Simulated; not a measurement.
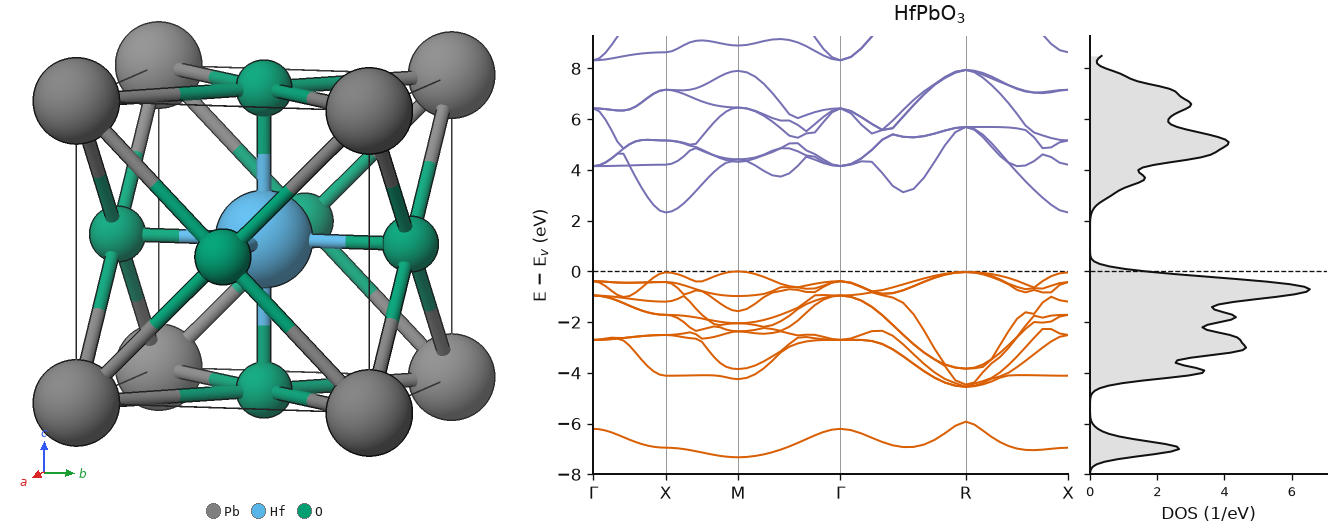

Band structure and density of states, beside the structure. Energies are counted from the top of the valence band. The DOS curve is built from the levels of the k mesh with Gaussians 0.55 eV wide, which also blur the band edges; ripples of that width can come from the mesh.

System: cubic perovskite-type HfPbO3, space group Pm-3m (No. 221), 5 atoms in the cell.

```cif
data_structure
_symmetry_space_group_name_H-M 'Pm-3m'
_symmetry_Int_Tables_number 221
_cell_length_a 4.1555
_cell_length_b 4.1555
_cell_length_c 4.1555
_cell_angle_alpha 90.000
_cell_angle_beta 90.000
_cell_angle_gamma 90.000
_cell_volume 71.76
loop_
_atom_site_label
_atom_site_type_symbol
_atom_site_symmetry_multiplicity
_atom_site_Wyckoff_symbol
_atom_site_fract_x
_atom_site_fract_y
_atom_site_fract_z
_atom_site_occupancy
Pb1 Pb 1 a 0.00000 0.00000 0.00000 1
Hf1 Hf 1 b 0.50000 0.50000 0.50000 1
O1 O 3 c 0.50000 0.50000 0.00000 1
```

Level of theory: PBEsol, all-electron LAPW, no spin polarisation, no spin-orbit coupling, 7×7×7 k mesh, Fermi-Dirac smearing of 0.05 eV.

Question: Is there a gap? Give its size, its kind and where the band edges lie.

Answer: A semiconductor. The gap along this path is 2.32 eV, from the valence-band top at M to the conduction-band bottom at X; the smallest direct gap, at X, is only slightly larger at 2.36 eV. At R the top valence band lies only 0.03 eV lower.

Question: How many bands meet at the valence-band top?

Answer: The top valence level at M is a single band, not degenerate (spin aside).

Question: Where is the tallest peak of the filled states in the window?

Answer: Within the window shown, the tallest peak of the filled states lies 0.7 eV under the valence-band top, at about 6.5 states per eV and cell.

Question: What are the direct gaps at R, Γ and X?

Answer: The direct gaps are 5.72 eV at R, 4.54 eV at Γ and 2.36 eV at X.

Spin-orbit coupling is left out, which matters for Pb and Hf. The cell is at −4 GPa in this functional. HfPbO3 is cubic only at high temperature; at room temperature it is distorted.

Timing: the PBEsol band structure behind this (5 atoms in its input) took 24 s on 4 threads of AMD EPYC 7R13 (Zen 3). Launch command: `dft run input.yaml --threads 4 --pin off --max-ram 12288MiB --backend cpu --events-out ev --progress --plain --runs-dir out`. The host was shared, and the program was a development build.
